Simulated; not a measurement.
```
CELL_PARAMETERS angstrom
-3.24890 3.41447 3.41402
3.24890 -3.41447 3.41402
3.24890 3.41447 -3.41402
ATOMIC_POSITIONS crystal
Sn 0.99998 0.24998 0.75000
Sn 0.00002 0.75002 0.25000
Sn 0.50000 0.50000 0.50000
Sn 0.50000 0.00000 0.00000
O 0.19298 0.19300 0.50002
O 0.69296 0.74998 0.94298
O 0.19298 0.69296 0.99998
O 0.30701 0.74998 0.55702
O 0.69299 0.25002 0.44298
O 0.30704 0.25002 0.05702
O 0.80702 0.30704 0.00002
O 0.80702 0.80700 0.49998
```

Space group P4₂/mnm; a cell that goes back to a database of computed crystals (as listed there, or changed since), not necessarily the ambient phase; computed pressure about −8 GPa in this cell.

All numbers below come from an electronic-structure code, DFT r2SCAN, scalar-relativistic, plane waves, PAW.

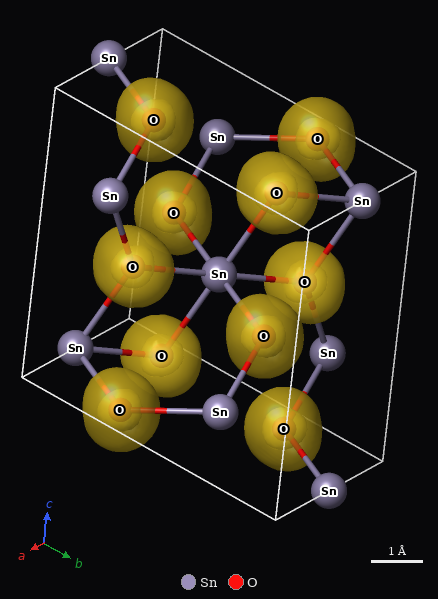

SnO2. Isosurface of the electron localisation function at 0.75 (yellow), seen slightly off an axis. Only the valence region is drawn (cores and ρ < 0.01 e/Å³ removed). Sticks mark near contacts.

Where are the electrons localised?

Answer. The ELF exceeds this value in eight regions wrapped around O (the valence shell of each), counted in one cell of 12 atoms. Regions shared between cells count once.

Values along some short contacts:
Sn–O (2.09 Å): the ELF peaks at about 0.80 in the valence shell of O, 0.6 Å from its nucleus, and is about 0.25 at the midpoint (no shared electron pair shows on this line).

Metal or insulator at this level of theory?

Answer. It is gapped, with a Kohn–Sham gap of 1.3 eV on the k-point mesh (the band edges may lie off the mesh, which would make the gap smaller).

Timing: the r2SCAN relaxation behind this (12 atoms in its input) took 1.8 min of wall time on 2 threads of Arm Neoverse V2, with a peak memory of 1.2 GiB. The command was `dft run input.yaml --threads 2 --pin off --max-ram 5120MiB --backend cpu --events-out ev --progress --plain --runs-dir out`. The host was shared, and the program was a development build.
